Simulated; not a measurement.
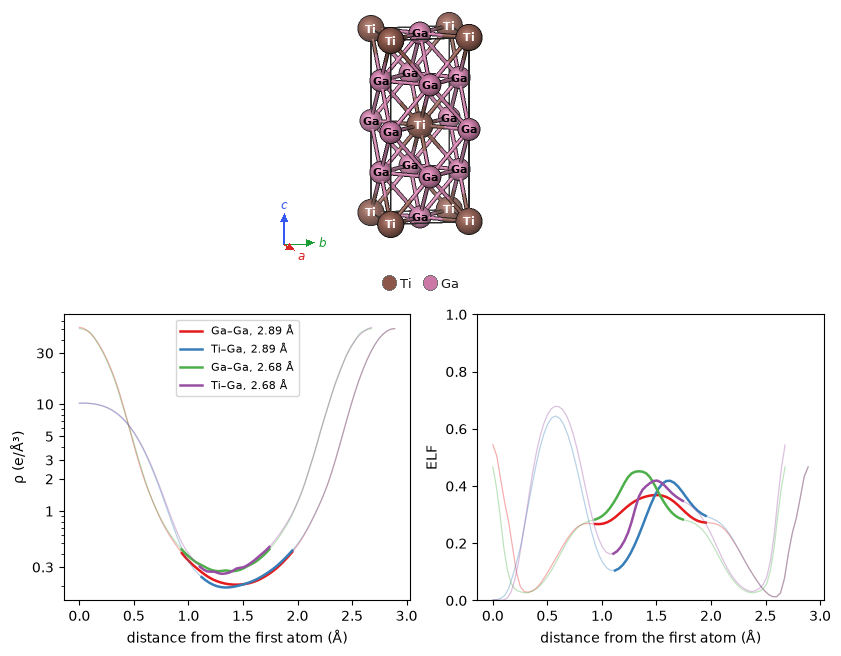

*TiGa₃. Valence charge density (pseudo) and ELF along straight lines between neighbouring atoms. Thin, pale parts lie inside the atomic spheres. The structure is drawn too.*

Space group I4/mmm; computed without spin polarisation.

The calculation used DFT, PBE, PAW, plane waves, scalar-relativistic.

The density is the valence pseudo-density of a PAW calculation; it isn't the true density close to the nuclei.

**What can be read from the curves?**

Ga–Ga (2.89 Å): ρ is about 0.21 e/Å³ halfway; the ELF is about 0.35 at the midpoint.
Ti–Ga (2.89 Å): the density is about 0.2 e/Å³ at the midpoint; the ELF is about 0.35 at the midpoint.
Ga–Ga (2.68 Å): ρ is about 0.28 e/Å³ halfway; the ELF is about 0.45 at the midpoint.
Ti–Ga (2.68 Å): ρ is about 0.26 e/Å³ halfway; the ELF is about 0.35 at the midpoint.

Cost: the run behind this (4 atoms in its input) took 7.4 s of wall time on 2 threads of Intel Xeon Platinum 8488C (Sapphire Rapids), with a peak memory of 0.63 GiB. The host was shared, and the program was a development build.
